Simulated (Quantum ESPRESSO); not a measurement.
# HgTe: band-structure run (part 1 of 2)

HgTe (2 atoms in the cell), computed with Kohn-Sham DFT of a periodic cell, PBEsol, spin-orbit coupling, PseudoDojo 0.4 FR PBE standard, no spin polarisation (Quantum ESPRESSO 7.5).

The structure derives from an entry of the Crystallography Open Database.

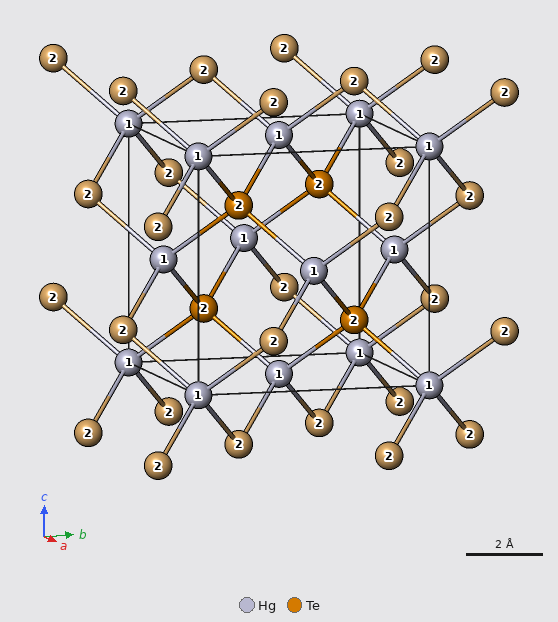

The structure (ball-and-stick view of the cell 4 times as large as that of the calculation, set on its symmetry axes, seen slightly off an axis; neighbours outside the cell are drawn fainter; atoms are numbered from 1 in the order of the input). An atom can appear more than once, as a periodic image. Near neighbours in the periodic cell (some may lie outside the picture): Hg has 4 Te at 2.78 Å; Te has 4 Hg at 2.78 Å.

**Summary**

| quantity | value |
| --- | --- |
| outcome | converged |
| space group (tolerance 0.01 Å) | F-43m (216) |
| electrons treated | 36 |
| free energy | −7381.3393 eV |
| Fermi energy | 9.279 eV |
| gap on the k-point mesh | none (metallic) |
| pressure | 1.52 GPa |
| largest force (length of the vector) | under 0.001 eV/Å |
| hardware | 2 threads of Arm Neoverse V2, 24 GiB of memory available, shared host |
| wall time | 7.7 min (CPU time 15 min) |
| peak memory | 0.72 GiB |

**Remarks**

Further notes kept with the run: potentials made for another functional. Points of doubt noted for this run: potentials made for another functional.

**Input file**
```
&CONTROL
  calculation = 'scf'
  prefix = 'pwscf'
  outdir = './tmp'
  pseudo_dir = './pseudo'
  tprnfor = .true.
  tstress = .true.
  disk_io = 'low'
/
&SYSTEM
  ibrav = 0
  nat = 2
  ntyp = 2
  ecutwfc = 80
  nbnd = 52
  input_dft = 'pbesol'
  occupations = 'smearing'
  smearing = 'fd'
  degauss = 0.00367493
  noncolin = .true.
  lspinorb = .true.
/
&ELECTRONS
  conv_thr = 4d-10
  electron_maxstep = 120
  mixing_beta = 0.5
/
ATOMIC_SPECIES
Hg   200.5920 Hg.upf
Te   127.6000 Te.upf
CELL_PARAMETERS bohr
   0.0000000000    6.0745246276    6.0745246276
   6.0745246276    0.0000000000    6.0745246276
   6.0745246276    6.0745246276    0.0000000000
ATOMIC_POSITIONS bohr
Hg     0.0000000000    0.0000000000    0.0000000000
Te     9.1117869414    9.1117869414    9.1117869414
K_POINTS automatic
7 7 7 0 0 0
```

**File bands.in**
```
&CONTROL
  calculation = 'bands'
  prefix = 'pwscf'
  outdir = './tmp'
  pseudo_dir = './pseudo'
  disk_io = 'low'
  verbosity = 'high'
/
&SYSTEM
  ibrav = 0
  nat = 2
  ntyp = 2
  ecutwfc = 80
  nbnd = 52
  input_dft = 'pbesol'
  occupations = 'smearing'
  smearing = 'fd'
  degauss = 0.00367493
  noncolin = .true.
  lspinorb = .true.
/
&ELECTRONS
  conv_thr = 1d-08
  electron_maxstep = 120
  mixing_beta = 0.5
  diago_full_acc = .true.
  startingwfc = 'random'
/
ATOMIC_SPECIES
Hg   200.5920 Hg.upf
Te   127.6000 Te.upf
CELL_PARAMETERS bohr
   0.0000000000    6.0745246276    6.0745246276
   6.0745246276    0.0000000000    6.0745246276
   6.0745246276    6.0745246276    0.0000000000
ATOMIC_POSITIONS bohr
Hg     0.0000000000    0.0000000000    0.0000000000
Te     9.1117869414    9.1117869414    9.1117869414
K_POINTS crystal
60
 0.0000000000  0.0000000000  0.0000000000 1
 0.0625000000  0.0000000000  0.0625000000 1
 0.1250000000  0.0000000000  0.1250000000 1
 0.1875000000  0.0000000000  0.1875000000 1
 0.2500000000  0.0000000000  0.2500000000 1
 0.3125000000  0.0000000000  0.3125000000 1
 0.3750000000  0.0000000000  0.3750000000 1
 0.4375000000  0.0000000000  0.4375000000 1
 0.5000000000  0.0000000000  0.5000000000 1
 0.5000000000  0.0625000000  0.5625000000 1
 0.5000000000  0.1250000000  0.6250000000 1
 0.5000000000  0.1875000000  0.6875000000 1
 0.5000000000  0.2500000000  0.7500000000 1
 0.4375000000  0.3125000000  0.7500000000 1
 0.3750000000  0.3750000000  0.7500000000 1
 0.3375000000  0.3375000000  0.6750000000 1
 0.3000000000  0.3000000000  0.6000000000 1
 0.2625000000  0.2625000000  0.5250000000 1
 0.2250000000  0.2250000000  0.4500000000 1
 0.1875000000  0.1875000000  0.3750000000 1
 0.1500000000  0.1500000000  0.3000000000 1
 0.1125000000  0.1125000000  0.2250000000 1
 0.0750000000  0.0750000000  0.1500000000 1
 0.0375000000  0.0375000000  0.0750000000 1
 0.0000000000  0.0000000000  0.0000000000 1
 0.0625000000  0.0625000000  0.0625000000 1
 0.1250000000  0.1250000000  0.1250000000 1
 0.1875000000  0.1875000000  0.1875000000 1
 0.2500000000  0.2500000000  0.2500000000 1
 0.3125000000  0.3125000000  0.3125000000 1
 0.3750000000  0.3750000000  0.3750000000 1
 0.4375000000  0.4375000000  0.4375000000 1
 0.5000000000  0.5000000000  0.5000000000 1
 0.5250000000  0.4500000000  0.5250000000 1
 0.5500000000  0.4000000000  0.5500000000 1
 0.5750000000  0.3500000000  0.5750000000 1
 0.6000000000  0.3000000000  0.6000000000 1
 0.6250000000  0.2500000000  0.6250000000 1
 0.5833333333  0.2500000000  0.6666666667 1
 0.5416666667  0.2500000000  0.7083333333 1
 0.5000000000  0.2500000000  0.7500000000 1
 0.5000000000  0.2857142857  0.7142857143 1
 0.5000000000  0.3214285714  0.6785714286 1
 0.5000000000  0.3571428571  0.6428571429 1
 0.5000000000  0.3928571429  0.6071428571 1
 0.5000000000  0.4285714286  0.5714285714 1
 0.5000000000  0.4642857143  0.5357142857 1
 0.5000000000  0.5000000000  0.5000000000 1
 0.4821428571  0.4821428571  0.5357142857 1
 0.4642857143  0.4642857143  0.5714285714 1
 0.4464285714  0.4464285714  0.6071428571 1
 0.4285714286  0.4285714286  0.6428571429 1
 0.4107142857  0.4107142857  0.6785714286 1
 0.3928571429  0.3928571429  0.7142857143 1
 0.3750000000  0.3750000000  0.7500000000 1
 0.6250000000  0.2500000000  0.6250000000 1
 0.5937500000  0.1875000000  0.5937500000 1
 0.5625000000  0.1250000000  0.5625000000 1
 0.5312500000  0.0625000000  0.5312500000 1
 0.5000000000  0.0000000000  0.5000000000 1
```

Command:
```bash
OMP_NUM_THREADS=1 mpirun -n 2 pw.x -nk 2 -in pw.in > pw.out
OMP_NUM_THREADS=1 mpirun -n 2 pw.x -nk 2 -in bands.in > bands.out
```

**Log**
```
This program is part of the open-source Quantum ESPRESSO suite
     for quantum simulation of materials; please cite
         "P. Giannozzi et al., J. Phys.:Condens. Matter 21 395502 (2009);
         "P. Giannozzi et al., J. Phys.:Condens. Matter 29 465901 (2017);
         "P. Giannozzi et al., J. Chem. Phys. 152 154105 (2020);
          URL
     in publications or presentations arising from this work. More details at

     IMPORTANT: XC functional enforced from input :
     Exchange-correlation= PBESOL
                           (   1   4  10   8   0   0   0)
     Any further DFT definition will be discarded
     Please, verify this is what you really want

     Message from routine setup:
     using ibrav=0 with symmetry is DISCOURAGED, use correct ibrav instead

     K-points division:     npool     =       2
     Subspace diagonalization in iterative solution of the eigenvalue problem:
     a serial algorithm will be used

     G-vector sticks info
     --------------------
     sticks:   dense  smooth     PW     G-vecs:    dense   smooth      PW
     Sum        1639    1639    463                43599    43599    6615

     Using Slab Decomposition

     bravais-lattice index     =            0
     lattice parameter (alat)  =       8.5907  a.u.
     unit-cell volume          =     448.2981 (a.u.)^3
     number of atoms/cell      =            2
     number of atomic types    =            2
     number of electrons       =        36.00
     number of Kohn-Sham states=           52
     kinetic-energy cutoff     =      80.0000  Ry
     charge density cutoff     =     320.0000  Ry
     scf convergence threshold =      4.0E-10
     mixing beta               =       0.5000
     number of iterations used =            8  plain     mixing
     Exchange-correlation= PBESOL
                           (   1   4  10   8   0   0   0)
     Non magnetic calculation with spin-orbit

     celldm(1)=   8.590675  celldm(2)=   0.000000  celldm(3)=   0.000000
     celldm(4)=   0.000000  celldm(5)=   0.000000  celldm(6)=   0.000000

     crystal axes: (cart. coord. in units of alat)
               a(1) = (   0.000000   0.707107   0.707107 )
               a(2) = (   0.707107   0.000000   0.707107 )
               a(3) = (   0.707107   0.707107   0.000000 )

     reciprocal axes: (cart. coord. in units 2 pi/alat)
               b(1) = ( -0.707107  0.707107  0.707107 )
               b(2) = (  0.707107 -0.707107  0.707107 )
               b(3) = (  0.707107  0.707107 -0.707107 )

     PseudoPot. # 1 for Hg read from file:
     Hg.upf
     Pseudo is Norm-conserving + core correction, Zval = 20.0
     Generated using ONCVPSP code by D. R. Hamann
     Using radial grid of 1246 points, 12 beta functions with:
                l(1) =   0
                l(2) =   0
                l(3) =   1
                l(4) =   1
                l(5) =   1
                l(6) =   1
                l(7) =   2
                l(8) =   2
                l(9) =   2
               l(10) =   2
               l(11) =   3
               l(12) =   3

     PseudoPot. # 2 for Te read from file:
     Te.upf
     Pseudo is Norm-conserving + core correction, Zval = 16.0
     Generated using ONCVPSP code by D. R. Hamann
     Using radial grid of 1324 points, 10 beta functions with:
                l(1) =   0
                l(2) =   0
                l(3) =   1
                l(4) =   1
                l(5) =   1
                l(6) =   1
                l(7) =   2
                l(8) =   2
                l(9) =   2
               l(10) =   2

     atomic species   valence    mass     pseudopotential
     Hg               20.00   200.59200     Hg( 1.00)
     Te               16.00   127.60000     Te( 1.00)

     24 Sym. Ops. (no inversion) found

   Cartesian axes

     site n.     atom                  positions (alat units)
         1        Hg     tau(   1) = (   0.0000000   0.0000000   0.0000000  )
         2        Te     tau(   2) = (   1.0606602   1.0606602   1.0606602  )

     number of k points=    20  Fermi-Dirac smearing, width (Ry)=  0.0037
                       cart. coord. in units 2pi/alat
        k(    1) = (   0.0000000   0.0000000   0.0000000), wk =   0.0029155
        k(    2) = (   0.1010153   0.1010153  -0.1010153), wk =   0.0233236
        k(    3) = (   0.2020305   0.2020305  -0.2020305), wk =   0.0233236
        k(    4) = (   0.3030458   0.3030458  -0.3030458), wk =   0.0233236
        k(    5) = (   0.2020305  -0.0000000   0.0000000), wk =   0.0174927
        k(    6) = (   0.3030458   0.1010153  -0.1010153), wk =   0.0699708
        k(    7) = (   0.4040610   0.2020305  -0.2020305), wk =   0.0699708
        k(    8) = (  -0.2020305  -0.4040610   0.4040610), wk =   0.0699708
        k(    9) = (  -0.1010153  -0.3030458   0.3030458), wk =   0.0699708
        k(   10) = (  -0.0000000  -0.2020305   0.2020305), wk =   0.0349854
        k(   11) = (   0.4040610  -0.0000000   0.0000000), wk =   0.0174927
        k(   12) = (   0.5050763   0.1010153  -0.1010153), wk =   0.0699708
        k(   13) = (  -0.1010153  -0.5050763   0.5050763), wk =   0.0699708
        k(   14) = (   0.0000000  -0.4040610   0.4040610), wk =   0.0349854
        k(   15) = (   0.6060915  -0.0000000   0.0000000), wk =   0.0174927
        k(   16) = (  -0.0000000  -0.6060915   0.6060915), wk =   0.0349854
        k(   17) = (   0.4040610   0.2020305   0.0000000), wk =   0.0699708
        k(   18) = (  -0.2020305  -0.4040610   0.6060915), wk =   0.1399417
        k(   19) = (  -0.1010153  -0.5050763   0.7071068), wk =   0.0699708
        k(   20) = (   0.0000000  -0.4040610   0.6060915), wk =   0.0699708

     Dense  grid:    43599 G-vectors     FFT dimensions: (  50,  50,  50)

     Initial potential from superposition of free atoms

     starting charge      35.9997, renormalised to      36.0000
     Starting wfcs are   38 randomized atomic wfcs +   14 random wfcs

     Self-consistent Calculation

     iteration #  1     ecut=    80.00 Ry     beta= 0.50
     Davidson diagonalization with overlap
     ethr =  1.00E-02,  avg # of iterations =  6.2

     Threshold (ethr) on eigenvalues was too large:
     Diagonalizing with lowered threshold

     Davidson diagonalization with overlap
     ethr =  1.56E-04,  avg # of iterations =  4.5

     total energy              =    -542.50038647 Ry
     estimated scf accuracy    <       0.05789638 Ry

     iteration #  2     ecut=    80.00 Ry     beta= 0.50
     Davidson diagonalization with overlap
     ethr =  1.61E-04,  avg # of iterations =  2.0

     total energy              =    -542.51692220 Ry
     estimated scf accuracy    <       0.00881310 Ry

     iteration #  3     ecut=    80.00 Ry     beta= 0.50
     Davidson diagonalization with overlap
     ethr =  2.45E-05,  avg # of iterations =  4.2

     total energy              =    -542.51839034 Ry
     estimated scf accuracy    <       0.00058701 Ry

     iteration #  4     ecut=    80.00 Ry     beta= 0.50
     Davidson diagonalization with overlap
     ethr =  1.63E-06,  avg # of iterations =  5.5

     total energy              =    -542.51842438 Ry
     estimated scf accuracy    <       0.00001960 Ry

     iteration #  5     ecut=    80.00 Ry     beta= 0.50
     Davidson diagonalization with overlap
     ethr =  5.44E-08,  avg # of iterations =  2.0

     total energy              =    -542.51842924 Ry
     estimated scf accuracy    <       0.00000450 Ry

     iteration #  6     ecut=    80.00 Ry     beta= 0.50
     Davidson diagonalization with overlap
     ethr =  1.25E-08,  avg # of iterations =  2.0

     total energy              =    -542.51842991 Ry
     estimated scf accuracy    <       0.00000011 Ry

     iteration #  7     ecut=    80.00 Ry     beta= 0.50
     Davidson diagonalization with overlap
     ethr =  3.17E-10,  avg # of iterations =  2.1

     total energy              =    -542.51842994 Ry
     estimated scf accuracy    <       0.00000012 Ry

     iteration #  8     ecut=    80.00 Ry     beta= 0.50
     Davidson diagonalization with overlap
     ethr =  3.17E-10,  avg # of iterations =  2.0

     End of self-consistent calculation

          k = 0.0000 0.0000 0.0000 (  5521 PWs)   bands (ev):

  -105.7061-105.7061 -67.7050 -67.7050 -49.4576 -49.4576 -49.4576 -49.4576
   -28.5161 -28.5161 -28.5161 -28.5161 -27.0603 -27.0603 -27.0544 -27.0544
   -27.0544 -27.0544  -3.1267  -3.1267   0.7812   0.7812   0.7812   0.7812
     2.1214   2.1214   2.6408   2.6408   2.6408   2.6408   8.2645   8.2645
     8.4880   8.4880   9.2711   9.2711   9.2711   9.2711  12.2932  12.2932
    13.5401  13.5401  13.5401  13.5401  15.3744  15.3744  18.7260  18.7260
    18.7261  18.7261  18.7631  18.7631

          k = 0.1010 0.1010-0.1010 (  5405 PWs)   bands (ev):
```
